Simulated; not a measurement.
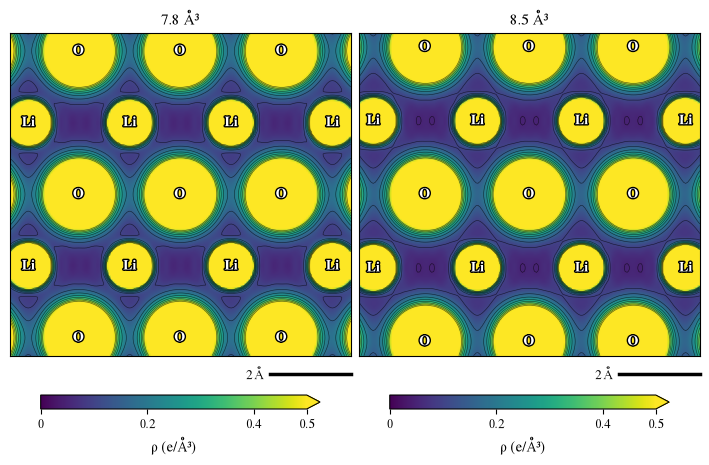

LiO. The valence electron density of cells scaled evenly to different volumes (given per atom above each panel), on the (011̄) plane of each (indices in the axes of the cell below), at one length scale and on one colour scale.

A structure from a database of computed crystals, not necessarily the ambient phase.

Theory: Kohn-Sham DFT of a periodic cell, PBE, built-in PAW.

Core electrons are frozen (PAW), and the valence fields are smoothed inside the atomic spheres.

The largest cell:

```yaml
crystal:
  lattice:
    - [2.57152, 0.00000, 0.00000]
    - [0.00000, 2.57152, 0.00000]
    - [0.00000, 0.00000, 2.57152]
  atoms:
    - { symbol: O, position: [0.00000, 0.00000, 0.00000] }
    - { symbol: Li, position: [0.50000, 0.50000, 0.50000] }
```

| volume (Å³/atom) | Li–O contact in the plane (Å) | ρ at its midpoint (e/Å³) | pressure (GPa) | 
| --- | --- | --- | --- |
| 7.85 | 2.168 | 0.218 | −1.2 | 
| 8.01 | 2.183 | ? | ? | 
| 8.50 | 2.227 | 0.192 | −6.8 | 

Estimate the missing row, and compare with the calculation.

Over the known rows ln ρ falls by 2.15 per Å of Li–O distance (the line through the two), which gives 0.211 e/Å³ at 2.183 Å; the calculation gives 0.211 e/Å³. For the pressure, a straight line in volume between the neighbouring rows gives −2.6 GPa; the calculation gives −2.8.

Run times: 3 timed runs behind this (PBE single point; inputs of 2 atoms) took 0.67 to 1.2 s of wall time each, on 2 threads of Arm Neoverse V1. Launch command: `dft run input.yaml --threads 2 --pin off --max-ram 5120MiB --backend cpu --events-out ev --progress --plain --runs-dir out`. The hosts were shared, and the program was a development build.
